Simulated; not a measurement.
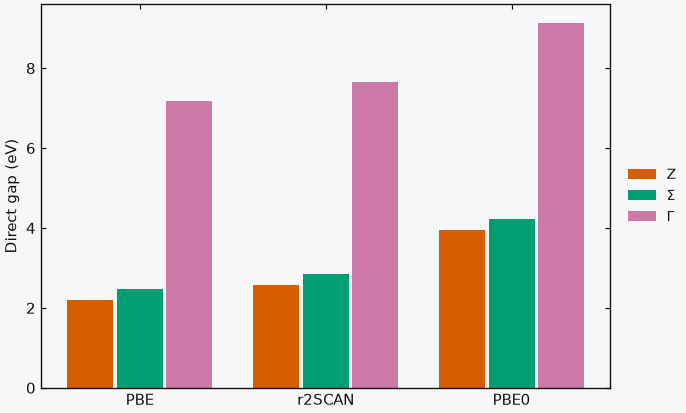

Direct gap at each named k point, by several methods on one cell of Na2PtH4, space group I4/mmm (No. 139), 7 atoms in the primitive cell, relaxed with r2SCAN; a = 5.208 Å, c = 6.629 Å (tetragonal axes). All runs are without spin-orbit coupling and carry no moments. In reduced coordinates of the cell that was run, Z is (0.5, 0.5, −0.5) and Σ is (−0.404, 0.404, 0.404).

```
method  program  Z (eV)  Σ (eV)  Γ (eV)
   PBE  unnamed    2.19    2.46    7.18
r2SCAN  unnamed    2.58    2.85    7.65
  PBE0  unnamed    3.94    4.23    9.14
```

What does HSE06 give? It was run as: HSE06, built-in PAW set, 4×4×4 k mesh, 420 eV cutoff, fixed occupations.

HSE06 screens off the long-range part of PBE0's exact exchange, so it lies between PBE and PBE0, here 0.71 eV under PBE0 at Z. HSE06 gives 3.23 eV at Z, 3.52 eV at Σ and 8.40 eV at Γ, which is +1.04 eV from PBE at Z.

Does HSE06 open these direct gaps by one amount over PBE?

The shifts are +1.04 eV at Z, +1.06 eV at Σ and +1.22 eV at Γ, and at points that aren't plotted +1.18 eV (X), +1.25 eV (N), +1.14 eV (P) and +1.07 eV (Y): over the named points that both runs hold, a spread of 0.21 eV on a mean of 1.14 eV, so one shift describes them only roughly.

How do the methods rank at Z?

From low to high: PBE 2.19, r2SCAN 2.58, HSE06 3.23, PBE0 3.94 eV.

Settings. PBE: built-in PAW set, 8×8×8 k mesh, 420 eV cutoff, Fermi-Dirac smearing of 0.02 eV. r2SCAN: built-in PAW set, 8×8×8 k mesh, 500 eV cutoff, fixed occupations. PBE0: built-in PAW set, 4×4×4 k mesh, 420 eV cutoff, fixed occupations.

Spin-orbit coupling is left out, which matters for Pt. r2SCAN, HSE06 and PBE0: the PAW data sets were made with another functional. LDA, GGA and most meta-GGA functionals understate gaps. HSE06 and PBE0: the k mesh is coarse, so the values aren't converged, least of all with exact exchange. In reduced coordinates of the cell that was run, X is (0, 0, 0.5), N is (0, 0.5, 0), P is (0.25, 0.25, 0.25) and Y is (−0.309, 0.309, 0.5).

Wall-clock times with 7 atoms in the input: PBE band structure, 3.5 s on 2 threads; r2SCAN single point, 6.7 s on 2 threads; HSE06 single point, 24 s on one NVIDIA H100 GPU, with 2 threads; PBE0 single point, 38 s on one NVIDIA H100 GPU, with 2 threads. They ran on 2 threads of AMD EPYC 7R13 (Zen 3), plus one NVIDIA H100 GPU for 2 of the runs. The times give a sense of scale, and aren't a controlled comparison. The hosts were shared, so the times are rough. The program was a development build.
